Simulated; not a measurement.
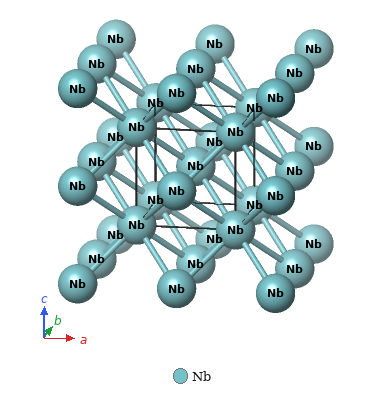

This ball-and-stick model is shown slightly off an axis. The conventional unit cell is drawn as a box. Outside the box, the atoms bonded to those within are drawn.

Nb, body-centred cubic (W type), space group Im-3m (No. 229), a = 3.311 Å, b = 3.311 Å, c = 3.311 Å, α = 90.00°, β = 90.00°, γ = 90.00°. Provenance: a structure as deposited in the Crystallography Open Database. Earlier steps of the study, as a rule a relaxation of our own, may have changed the cell and positions, so they can lie some per cent off the listed ones. The program was used for an electronic-structure calculation on it.

This one geometry was computed with an electronic-structure code (DFT, plane waves, PAW) at four levels of theory: PBE, PBE with spin-orbit coupling, PBEsol and r2SCAN.

Which level gives the highest pressure at this volume, and what does that say about its equilibrium volume?

Answer. Highest: PBE (0.0 GPa) and PBE with spin-orbit coupling (0.0 GPa), which points to the largest equilibrium volume. Lowest, with the smallest volume: PBEsol (-6.0 GPa). Levels within 0.5 GPa of each other can't be told apart.

How does the band gap change with the level of theory?

Answer. All levels give a metal.

Collect the results in a table.

Answer.
| level | cutoff (eV) | k-mesh of the run's cell | gap (eV) | pressure (GPa) |
| --- | --- | --- | --- | --- |
| PBE | 420 | 18×18×18 | metal | 0.0 |
| PBE with spin-orbit coupling | 420 | 18×18×18 | metal | 0.0 |
| PBEsol | 420 | 18×18×18 | metal | -6.0 |
| r2SCAN | 500 | 18×18×18 | metal | -1.0 |

Gaps are taken on the k-mesh, the band path or extra points of each run.

Wall-clock times: PBE single point, 7.7 s; PBEsol single point, 10 s; PBE single point with spin-orbit coupling, 18 s; r2SCAN single point, 18 s. They ran on one thread of Arm Neoverse V2 or Intel Xeon 6975P-C (Granite Rapids). Launch command: `dft run input.yaml --threads 1 --pin off --max-ram 2560MiB --backend cpu --events-out ev --progress --plain --runs-dir out`. Each time covers all that its run computed. The hosts were shared, and the program was a development build.
